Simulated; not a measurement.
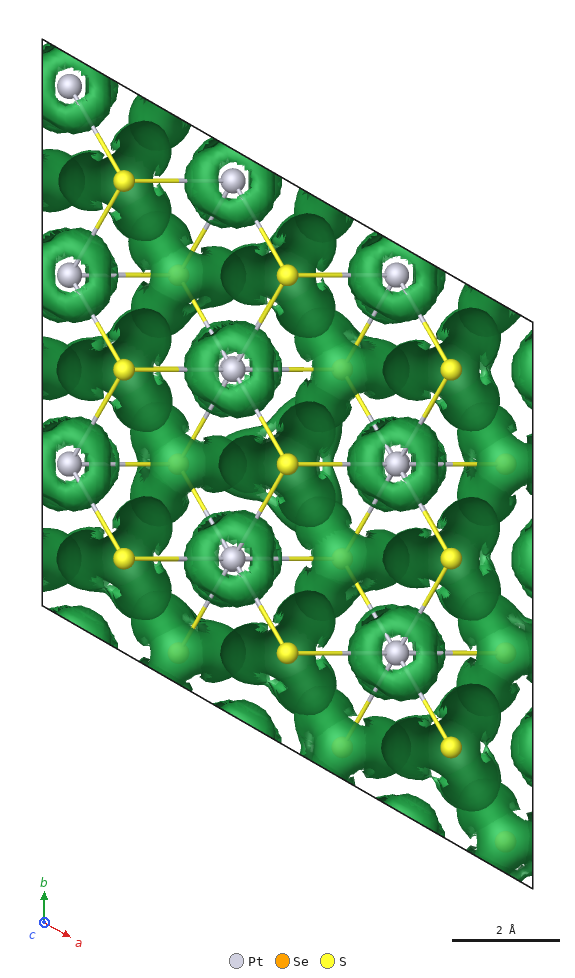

Se on a sulfur site in PtS2 (54-site supercell, charge −1 at the neutral defect's positions). Change of density from the neutral defect, for each electron added, positive where density is gained: green surfaces at +0.0015, none at −0.0015 1/Å³, in the supercell (defect at the centre) seen along the c axis (the regions close to the nuclei are left out). Cores are masked to 0.9 Å (Pt), 0.8 Å (Se) and 0.7 Å (S).

Host space group P-3m1; k mesh 3×3×1, Gaussian smearing of 0.05 eV; spin-polarised; the charge is compensated by a uniform background, with no correction for the cell's size. The defect started at one place with small seeded moments; other sites and spin states weren't tried.

All numbers below come from an electronic-structure code, DFT PBE, scalar-relativistic, plane waves, PAW.

Core electrons are frozen (PAW), so the fields are smoothed inside the atomic spheres.

Q: Does the defect hold the charge?

A: The map is the change of the whole density, so it holds the host's screening as well as the carrier: under 10 % of it stands above the even share that like atoms far from the site hold, and under 10 % lies on the four atoms within 2.5 Å of the site, out of 54. Shares are sums over atomic cells sized by the Bader volumes. Neither charge state keeps a moment in this calculation; in the one with an odd electron count both spins share partly filled bands, which isn't shown to be the ground state. The charged cell has no gap at its Fermi level and the moment changes by less than the charge: the charge is exchanged largely with partly filled bands or levels, so in this small cell it isn't a clean charge state of the defect, whatever the isolated defect does.

Timing: 4 timed runs behind this (inputs of 54 atoms) took 11 s to 6.2 min of wall time each, on 8 threads of Arm Neoverse V1. Launch command: `dft run input.yaml --threads 8 --pin off --max-ram 16384MiB --backend cpu --events-out ev --progress --plain --runs-dir out`. The machines were shared with other jobs. The program was a development build.
